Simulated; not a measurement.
# SiRu (P1) in the unnamed code: convergence with smearing width

Aim: find how far smearing width must go before the results for SiRu settle, at PBEsol+U. This setting moves, with any that are tied to it; all else stays.

Everything below comes from runs of the unnamed code. Logs are shortened: lines on timing, memory, paths and dates and some standing lists are left out, and cuts for length are marked.

## (1) The cell of the first run

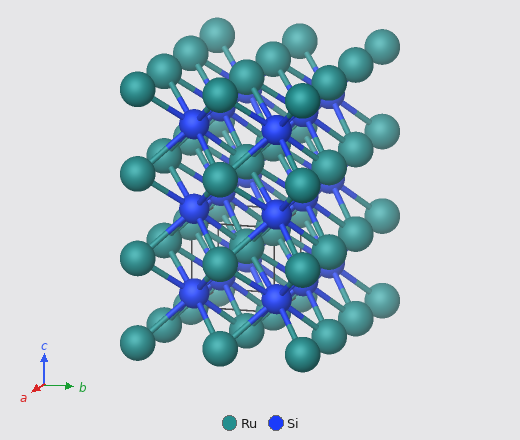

The structure, seen slightly off an axis (ruthenium teal, silicon blue).

The cell comes from a database or a generator and needn't be the stable form of this composition.

The cell isn't the ideal one: atoms moved at random, drawn with an rms of 0.05 Å.

## (2) With smearing width 0.3 eV

Input file input.yaml:

```yaml
crystal:
  lattice:
    - [2.91612407, 0.0, 0.0]
    - [0.0, 2.91612407, 0.0]
    - [0.0, 0.0, 2.91612407]
  atoms:
    - { symbol: Ru, position: [-0.006762, -0.012727, -0.007511] }
    - { symbol: Si, position: [0.496187, 0.512719, 0.509741] }
hamiltonian:
  xc: pbesol
  pseudopotentials: { kind: paw, source: jth, xc_functional: pbe }
  hubbard: { sites: [{ species: Ru, l: d, u_eff: 1.0 }] }
kpoints:
  mp_grid: { grid: [7, 7, 7] }
scf:
  occupations: { method: fermi_dirac, width: 0.3 }
output:
  forces: true
  stress: true
  eigenvalues: true
```

Potentials or basis: JTH PAW.

Launch:

```sh
$ dft run input.yaml --threads 2 --pin off --max-ram 5632MiB --backend cpu --events-out ev --progress --plain --runs-dir out
```

Output:

```text
Warning: the checks of this Ru dataset prove no rule for summing its radial tables, as where they were carried onto another mesh than they were made on, and Gregory's rule is taken, under which a leading mesh point left out moves its sums only by what lay on the interval it spanned. That does not make them correct, and they differ from Quantum ESPRESSO's on this file; a re-export a fraction of a mesh step off can move them. hamiltonian.pseudopotentials.radial_quadrature: simpson_from_first_knot sums it by `pw.x`'s rule; on a PAW file no value gives `pw.x`'s numbers. What more to know: hamiltonian.pseudopotentials.radial_quadrature, in the input reference
Warning: the checks of this Si dataset prove no rule for summing its radial tables, as where they were carried onto another mesh than they were made on, and Gregory's rule is taken, under which a leading mesh point left out moves its sums only by what lay on the interval it spanned. That does not make them correct, and they differ from Quantum ESPRESSO's on this file; a re-export a fraction of a mesh step off can move them. hamiltonian.pseudopotentials.radial_quadrature: simpson_from_first_knot sums it by `pw.x`'s rule; on a PAW file no value gives `pw.x`'s numbers. What more to know: hamiltonian.pseudopotentials.radial_quadrature, in the input reference
Warning: RAYON_NUM_THREADS=2 ignored (pool sized by the plan → 2); use --threads N
Ru: projections on atomic orbitals take those of the free atom [Ar 3d10] 4s2 4p6 4d7 5s1, of charge +0.00 (hamiltonian.pseudopotentials.projection_atoms); the dataset's partial waves leave at most 5.7e-7 of an orbital's norm unspanned inside its sphere
Si: projections on atomic orbitals take those of the free atom [Ne] 3s2 3p2, of charge +0.00 (hamiltonian.pseudopotentials.projection_atoms); the dataset's partial waves leave at most 2.2e-9 of an orbital's norm unspanned inside its sphere
band count auto-derived: 15 (N_el = 20.0; filled up to band 10; 14 by the electrons, moments and atoms)
Engine: dft, x86_64-unknown-linux-gnu
Pseudopotentials: kind: paw
Pseudopotential: Ru, paw, valence charge 16, recommended cutoff 1800 eV (normal), Ru.paw
Pseudopotential: Si, paw, valence charge 4, recommended cutoff 390 eV (normal), Si.paw
Functional definition: PBEsol
  exchange = pbesol_x
  correlation = pbesol_c
Crystal: 2 atoms, lattice volume = 24.798 Å³
Basis set: ecut = 1800 eV, 4337 PW (Γ), exchange–correlation on 100×100×100 points (8 copies of the dense FFT grid, shifted against one another)
Bands: 15, of which v1, the nominal top of the filled ones, is band 10 counted from 1 (9 counted from 0)
Symmetry: 1 space group operations
Space group: P1 (ITA 1), of the structure as read, at distance tolerance 2.9e-5 Å
k-points: 172 of 343 (time reversal used)
Non-local potential: Ru, projectors of the file, l = 0: 2, l = 1: 2, l = 2: 2
Non-local potential: Si, projectors of the file, l = 0: 2, l = 1: 2
PAW form: soft (Blöchl's): semilocal exchange-correlation on the pseudo side does not see the compensation charge
PAW frozen core: Ru, regenerated for the run's functional, and the local potential with it (the file was generated under x = pbe(κ = 0.804, μ = 0.2195149727645171), c = pbe(β = 0.06672455060314922))
PAW frozen core: Si, regenerated for the run's functional, and the local potential with it (the file was generated under x = pbe(κ = 0.804, μ = 0.2195149727645171), c = pbe(β = 0.06672455060314922))
PAW one-centre angular grid: Ru, 590 points (default); XC on 64 Gauss nodes
PAW one-centre angular grid: Si, 110 points (default); XC on 97 of its mesh's 825 points in the sphere
Initial density: superposition of atomic densities (chi_scale 0.1, normalization cell, long waves kept (reshape's long-wave potential 0.00 eV rms))
Initial wavefunctions: pseudopotential atomic-orbital guess
Functional: x = pbesol(κ = 0.804, μ = 0.12345679012345678), c = pbesol(β = 0.046)
SCF iter   1: F=—  HF=-6433.963789 eV  |F-HF|=—  |Δ(HF+E_count)|=         —  Δρ=1.14e-1  dr2=3.74e0  ethr=3.10e-3  ⟨swp⟩=8.4  Hψ=19600  notcnv=0
preconditioner: auto → none  [metal: Δε(μ)=0.338 eV  Ē_g=10.216 eV  σ=0.300 eV  W_gap=0.27  n_scr=6 (ndim 8)  ℏωp=25.8 eV  f_vac=0.004  D(μ)=0.55/eV (n_scr^D=0)  sad-step TF]
SCF iter   2: F=—  HF=-6433.164846 eV  |F-HF|=—  |Δ(HF+E_count)|=   7.99e-1  Δρ=2.89e-2  dr2=1.36e-1  ethr=3.10e-3  ⟨swp⟩=2.4  Hψ=6327  notcnv=0
SCF iter   3: F=—  HF=-6433.125636 eV  |F-HF|=—  |Δ(HF+E_count)|=   3.92e-2  Δρ=1.24e-2  dr2=2.87e-2  ethr=6.81e-4  ⟨swp⟩=1.4  Hψ=3242  notcnv=0
SCF iter   4: F=—  HF=-6433.121927 eV  |F-HF|=—  |Δ(HF+E_count)|=   3.71e-3  Δρ=2.87e-3  dr2=2.59e-3  ethr=1.44e-4  ⟨swp⟩=2.5  Hψ=3416  notcnv=0
SCF iter   5: F=—  HF=-6433.121967 eV  |F-HF|=—  |Δ(HF+E_count)|=   4.02e-5  Δρ=5.08e-4  dr2=8.51e-5  ethr=1.30e-5  ⟨swp⟩=2.9  Hψ=4531  notcnv=0
SCF iter   6: F=—  HF=-6433.121970 eV  |F-HF|=—  |Δ(HF+E_count)|=   2.97e-6  Δρ=1.12e-4  dr2=3.22e-6  ethr=4.25e-7  ⟨swp⟩=3.6  Hψ=5435  notcnv=0
SCF iter   7: F=-6433.121970 eV  HF=-6433.121970 eV  |F-HF|=2.76e-7  |Δ(HF+E_count)|=   1.96e-7  Δρ=1.30e-5  dr2=1.78e-8  ethr=5.00e-10  ⟨swp⟩=11.1  Hψ=24066  notcnv=0
SCF 1 converged in 7 iterations: F = -6433.121970 eV  dr2 = 1.78e-8
SCF converged after 7 iterations
Free energy (F): -6433.121970 eV
Harris-Foulkes:  -6433.121970 eV  (|F-HF|=2.76e-7)
Internal energy: -6432.936598 eV  (E = F + TS)
E sigma→0 (E₀):  -6433.029284 eV
Entropy (-TS):   -0.185371 eV (-92.686 meV/atom)
Fermi energy:    19.680053 eV
--- Per-component energies (eV) ---
  E_band       = -63.740714
  E_kinetic    = 365.357484
  E_local      = -1528.059458  (includes V_loc(G=0)·N_el)
  E_nonlocal   = 438.670902
  E_hartree    = 553.902461
  E_xc         = -173.457952
  E_vxc        = -189.373927  (∫ρ·V_xc dr)
  E_hubbard    = 0.894272  (on-site DFT+U / exact-exchange correction)
  E_vhub       = -2.014930  (the Hubbard potential's part of the band-sum identity)
  E_paw        = -3932.310834  (= ΣΔE_a)
  E_vpaw       = -256.124623  (= ΣTr[D̂ρ^β])
  E_aug_tail   = 0.000028  (compensation charges beyond the density's cutoff)
  E_ewald      = -2158.217847
  E_core_change = 0.284345  (= ΣΔE_core)
  E_smearing   = -0.185371  (= −TS)
  E_closure    = -0.000000  (closes the sum)
  Σ components = -6433.121970   (vs F -6433.121970, Δ=0.00e0)
--- Forces (eV/Å), atoms counted from 1 ---
  atom   1  Ru     0.04212206     0.35281201     0.24309756
  atom   2  Si    -0.04213379    -0.35290549    -0.24316337
  max |Σ_I F_I| component: 9.35e-5 eV/Å
--- Stress (GPa, compression-positive) ---
       -0.338111       0.173479       0.118756
        0.173479      -0.567949       1.006566
        0.118756       1.006566      -0.444920
  P = ⅓ Tr σ = -0.4503 GPa (-4.503 kbar)
--- Band table (eV; the first three rows and the last of 172) ---
  k-point 0: bands = ["-52.9277", "-22.9053", "-22.9039", "-22.8971", "6.5224", "14.4494", "14.4510", "18.6324", "18.6571", "18.6729", "22.4039", "22.4081", "22.4284", "29.2764", "29.3096"]
  k-point 1: bands = ["-52.9234", "-22.9575", "-22.8997", "-22.8945", "6.9205", "14.4546", "14.6120", "17.9491", "17.9699", "18.7211", "21.2378", "23.3877", "23.4204", "28.3663", "29.9745"]
  k-point 2: bands = ["-52.9139", "-23.0791", "-22.8888", "-22.8838", "8.0487", "13.7775", "15.0136", "16.9073", "16.9354", "18.8592", "20.3100", "25.3464", "25.3535", "26.6477", "30.3346"]
  k-point 171: bands = ["-52.8979", "-23.1630", "-22.9291", "-22.9184", "9.9757", "12.6162", "15.1976", "15.9916", "17.0700", "18.0092", "20.8493", "24.9694", "25.4378", "28.3891", "28.7447"]
Occupation matrices written to <dir>
```

occupation_matrices:

```text
# The occupation matrices of the corrected shells as a run of the unnamed code 0.0.0 ended. An entry of
# hamiltonian.hubbard.sites starts from them by `starting_ns: <path of this file>`, where that key's refused
# combinations let it.
# Free energy -6433.121970 eV.
# projection_atom_Ru: [Ar 3d10] 4s2 4p6 4d7 5s1
# projection_atom_Si: [Ne] 3s2 3p2
format: dft-occupation-matrices/1
state: converged
spin: unpolarized
projectors: all-electron-ortho-atomic
projection_frame: null
lattice: # Å
  - [2.91612407, 0.0, 0.0]
  - [0.0, 2.91612407, 0.0]
  - [0.0, 0.0, 2.91612407]
atoms: # fractions of the lattice vectors
  - {symbol: Ru, position: [-0.006762, -0.012727, -0.007511]}
  - {symbol: Si, position: [0.496187, 0.512719, 0.509741]}
sites: # a site counts the atoms from 0
  - {site: 0, l: d, shell: 4, starting_ns: [{spin: up, occupation_matrix: site0_d}]} # 7.607 electrons, filled orbitals 3
occupation_matrices: # on the real harmonics m = 0, +1, -1, ... of the Cartesian axes; of spinors up first
  site0_d:
    matrix:
      - [0.6916719939078841, 1.6314786306554163e-5, 0.00014654787268410507, -3.437466208355714e-6, 4.915046742083818e-5]
      - [1.6314786306554163e-5, 0.8062395875503856, -4.339297803182703e-6, 2.8428811047552475e-5, 2.569645265676158e-5]
      - [0.00014654787268410507, -4.339297803182703e-6, 0.8071909912431526, -0.0002519256244053219, 2.939048729500214e-6]
      - [-3.437466208355714e-6, 2.8428811047552475e-5, -0.0002519256244053219, 0.6916726769393811, -2.939802119547964e-7]
      - [4.915046742083818e-5, 2.569645265676158e-5, 2.939048729500214e-6, -2.939802119547964e-7, 0.806761297871368]
```

Run time: 51 s. Hardware: 2 threads of Intel Xeon at 2.50GHz (Skylake/Cascade Lake), shared host; peak memory 1.1 GiB.

What came out:

* Free energy: -6433.1220 eV
* Pressure: -0.5 GPa
* Largest force: 0.431 eV/Å
* Band gap on the k mesh: none (metal or under the smearing width)

## (3) With smearing width 0.2 eV

Changes to input.yaml since step 2:

```diff
@@ -15,3 +15,3 @@
 scf:
-  occupations: { method: fermi_dirac, width: 0.3 }
+  occupations: { method: fermi_dirac, width: 0.2 }
 output:
```

Potentials or basis: JTH PAW.

Launch:

```sh
$ dft run input.yaml --threads 2 --pin off --max-ram 5632MiB --backend cpu --events-out ev --progress --plain --runs-dir out
```

It took 50 s on 2 threads of Intel Xeon at 2.50GHz (Skylake/Cascade Lake), shared host; peak memory 1.1 GiB.

What came out:

| Quantity | Value |
| --- | --- |
| Free energy | -6433.0747 eV |
| Pressure | -1.0 GPa |
| Largest force | 0.415 eV/Å |
| Band gap on the k mesh | none (metal or under the smearing width) |

## (4) With smearing width 0.15 eV

Changes to input.yaml since step 3:

```diff
@@ -15,3 +15,3 @@
 scf:
-  occupations: { method: fermi_dirac, width: 0.2 }
+  occupations: { method: fermi_dirac, width: 0.15 }
 output:
```

Launch:

```sh
$ dft run input.yaml --threads 2 --pin off --max-ram 5632MiB --backend cpu --events-out ev --progress --plain --runs-dir out
```

Wall time 53 s (2 threads of Intel Xeon at 2.50GHz (Skylake/Cascade Lake), shared host); peak memory 1.1 GiB.

What came out:

- Free energy: -6433.0595 eV
- Pressure: -1.0 GPa
- Largest force: 0.405 eV/Å
- Band gap on the k mesh: none (metal or under the smearing width)

## (5) With smearing width 0.1 eV

Changes to input.yaml since step 4:

```diff
@@ -15,3 +15,3 @@
 scf:
-  occupations: { method: fermi_dirac, width: 0.15 }
+  occupations: { method: fermi_dirac, width: 0.1 }
 output:
```

Launch:

```sh
$ dft run input.yaml --threads 2 --pin off --max-ram 5632MiB --backend cpu --events-out ev --progress --plain --runs-dir out
```

It took 57 s on 2 threads of Intel Xeon at 2.50GHz (Skylake/Cascade Lake), shared host; peak memory 1.1 GiB.

What came out:

```yaml
Free_energy: -6433.0475 eV
Pressure: -1.0 GPa
Largest_force: 0.391 eV/Å
Band_gap_on_the_k_mesh: none (metal or under the smearing width)
```

## (6) With smearing width 0.05 eV

Changes to input.yaml since step 5:

```diff
@@ -15,3 +15,3 @@
 scf:
-  occupations: { method: fermi_dirac, width: 0.1 }
+  occupations: { method: fermi_dirac, width: 0.05 }
 output:
```

Potentials or basis: JTH PAW.

Launch:

```sh
$ dft run input.yaml --threads 2 --pin off --max-ram 5632MiB --backend cpu --events-out ev --progress --plain --runs-dir out
```

It took 56 s on 2 threads of Intel Xeon at 2.50GHz (Skylake/Cascade Lake), shared host; peak memory 1.1 GiB.

Results (log left out):

| Item | Value |
| --- | --- |
| Free energy | -6433.0384 eV |
| Pressure | -0.9 GPa |
| Largest force | 0.380 eV/Å |
| Band gap on the k mesh | none (metal or under the smearing width) |

## (7) With smearing width 0.025 eV

Changes to input.yaml since step 6:

```diff
@@ -15,3 +15,3 @@
 scf:
-  occupations: { method: fermi_dirac, width: 0.05 }
+  occupations: { method: fermi_dirac, width: 0.025 }
 output:
```

Launch:

```sh
$ dft run input.yaml --threads 2 --pin off --max-ram 5632MiB --backend cpu --events-out ev --progress --plain --runs-dir out
```

Run time: 62 s. Hardware: 2 threads of Intel Xeon at 2.50GHz (Skylake/Cascade Lake), shared host; peak memory 1.1 GiB.

It converged, with:

- Free energy: -6433.0350 eV
- Pressure: -1.0 GPa
- Largest force: 0.372 eV/Å
- Band gap on the k mesh: none (metal or under the smearing width)

## (8) With smearing width 0.01 eV

Changes to input.yaml since step 7:

```diff
@@ -15,3 +15,3 @@
 scf:
-  occupations: { method: fermi_dirac, width: 0.025 }
+  occupations: { method: fermi_dirac, width: 0.01 }
 output:
```

Launch:

```sh
$ dft run input.yaml --threads 2 --pin off --max-ram 5632MiB --backend cpu --events-out ev --progress --plain --runs-dir out
```

It took 63 s on 2 threads of Intel Xeon at 2.50GHz (Skylake/Cascade Lake), shared host; peak memory 1.1 GiB.

It converged, with:

```yaml
Free_energy: -6433.0336 eV
Pressure: -1.0 GPa
Largest_force: 0.367 eV/Å
Band_gap_on_the_k_mesh: none (metal or under the smearing width)
```

## (9) With smearing width 0.005 eV

Changes to input.yaml since step 8:

```diff
@@ -15,3 +15,3 @@
 scf:
-  occupations: { method: fermi_dirac, width: 0.01 }
+  occupations: { method: fermi_dirac, width: 0.005 }
 output:
```

Potentials or basis: JTH PAW.

Launch:

```sh
$ dft run input.yaml --threads 2 --pin off --max-ram 5632MiB --backend cpu --events-out ev --progress --plain --runs-dir out
```

It took 55 s on 2 threads of Intel Xeon at 2.50GHz (Skylake/Cascade Lake), shared host; peak memory 1.1 GiB.

Results (log left out):

```
Free energy            : -6433.0333 eV
Pressure               : -1.0 GPa
Largest force          : 0.366 eV/Å
Band gap on the k mesh : none (metal or under the smearing width)
```

## (10) Result

```
smearing width  energy less the tightest run, at zero smearing (meV/atom)  pressure (GPa)  largest force (eV/Å)  SCF cycles  CPU time (s)  peak memory (GiB)
        0.3 eV                                                       1.95           -0.45                 0.431           7            99                1.1
        0.2 eV                                                      -3.37           -0.97                 0.415           7            96                1.1
       0.15 eV                                                      -3.10           -1.03                 0.405           7           100                1.1
        0.1 eV                                                      -1.85           -0.99                 0.391           8           110                1.1
       0.05 eV                                                      -0.67           -0.93                 0.380           7           110                1.1
      0.025 eV                                                      -0.18           -0.95                 0.372           8           120                1.1
       0.01 eV                                                      -0.06           -0.99                 0.367           8           120                1.1
      0.005 eV                                                       0.00           -0.99                 0.366           8           110                1.1
```

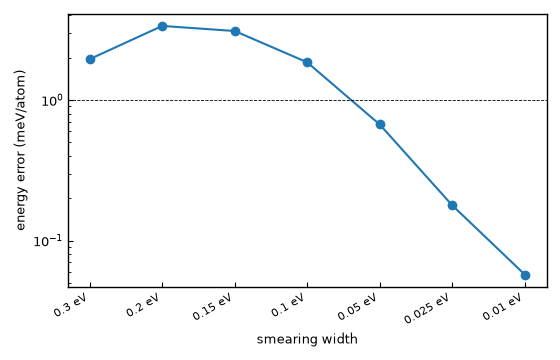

Size of the energy error against the tightest run, which is left out; errors under 0.01 meV/atom are drawn at 0.01, and the dashed line marks 1 meV/atom.

Against the tightest run, the energy stays within 1 meV/atom from 0.05 eV on; the pressure stays within 0.1 GPa from 0.2 eV on; the largest force stays within 0.005 eV/Å from 0.01 eV on. Narrower smearing needs a denser k mesh, so at a fixed mesh the narrowest width isn't the most accurate. The tightest run that finished is the yardstick and may itself not be fully converged.
